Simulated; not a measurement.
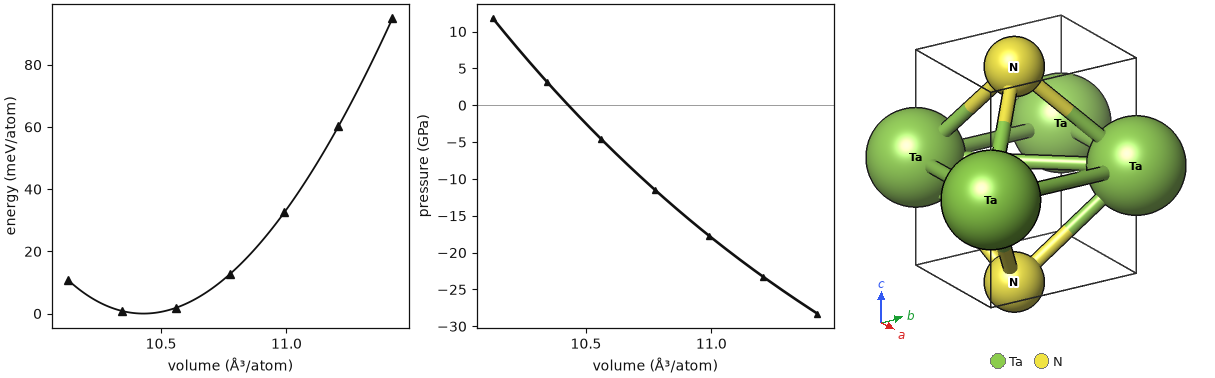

Caption: Energy and pressure against volume for TaN, space group P-6m2 (No. 187). The conventional cell is drawn beside the plot.

A third-order Birch–Murnaghan fit gives V0 = 10.43 Å³/atom, B0 = 378 GPa and B′ = 4.3. The energy is 10.79 meV/atom at volume 10.13 Å³/atom and 94.90 meV/atom at 11.42 Å³/atom; the lowest computed point is at volume 10.34 Å³/atom (0.84 meV/atom). The pressure falls from 11.79 GPa at volume 10.13 Å³/atom to −28.27 GPa at 11.42 Å³/atom, and changes sign near 10.43 Å³/atom.

Method: all-electron LAPW DFT, no spin polarisation; energies at scaled volumes of the given cell, shape and fractions fixed, counted from the fit's minimum, third-order Birch-Murnaghan fit. Level: LDA.

```csv
setting,value
k mesh,10×10×9
occupations,Fermi–Dirac
smearing width,0.05 eV
potentials,"all electron LAPW, scalar relativistic"
program settings,basis error eV/atom 0.001
```

Cell as given: a = 2.938 Å, b = 2.938 Å, c = 2.883 Å, α = 90.00°, β = 90.00°, γ = 120.00°; 2 atoms.

Keep in mind: the atomic fractions, and in a volume scan the shape, are frozen while scaling, which makes layered, chain and framework solids too stiff.

Timing: a run of the LDA equation of state behind this (2 atoms in its input) took 2.6 min (wall time) on one thread of AMD EPYC 7R13 (Zen 3). The host was shared, and the program was a development build.
